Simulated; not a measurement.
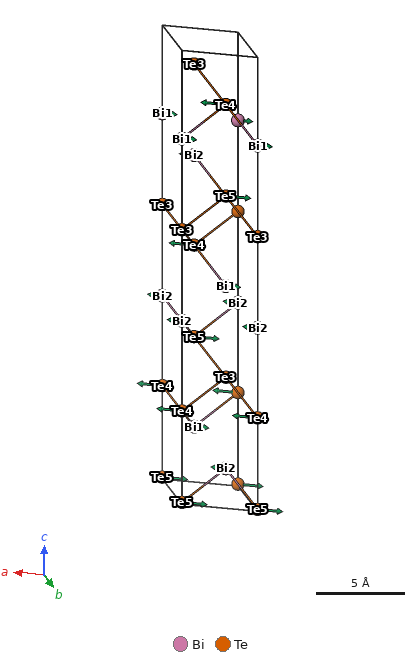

The lowest optical mode of crystalline Bi₂Te₃, space group R-3m (No. 166), at the zone centre. The green arrows are the displacements of the atoms (eigenvector over the root of the mass), of arbitrary overall length and sign. A ball-and-stick model of the conventional cell (3 times the calculation's cell), seen from a free direction. Lengths and directions refer to the drawn axes.

Computed with DFT LDA, scalar-relativistic, plane waves, PAW. (plane-wave cutoff 420 eV; k-point mesh 12 × 12 × 12; occupations fermi dirac; smearing width 0.15 eV; no spin polarisation)

The frequencies depend somewhat on the k-mesh and the smearing.

### Is this crystal at a minimum with respect to the drawn distortion?

No. This is the E_g mode (doubly degenerate; one member of the set is drawn) at 39i cm⁻¹, the lowest optical level, Raman-active by symmetry. The Te (3a) atoms stay at rest; atoms of one kind move against one another, with no net shift of any sublattice; the kinetic energy is shared as Te 72 %, Bi 28 %. The frequency is imaginary, so the structure is unstable against this distortion. Freezing in the drawn pattern lowers the space group from R-3m to P-1 (No. 2).

Time and hardware: the LDA phonon run behind this took 31 min of wall time on 4 threads of virtual AMD Turin (Zen 5), with a peak memory of 10 GiB. Launch command: `dft run input.yaml --threads 4 --pin off --max-ram 12288MiB --backend cpu --events-out ev --progress --plain --runs-dir out`. The host was shared, and the program was a development build.
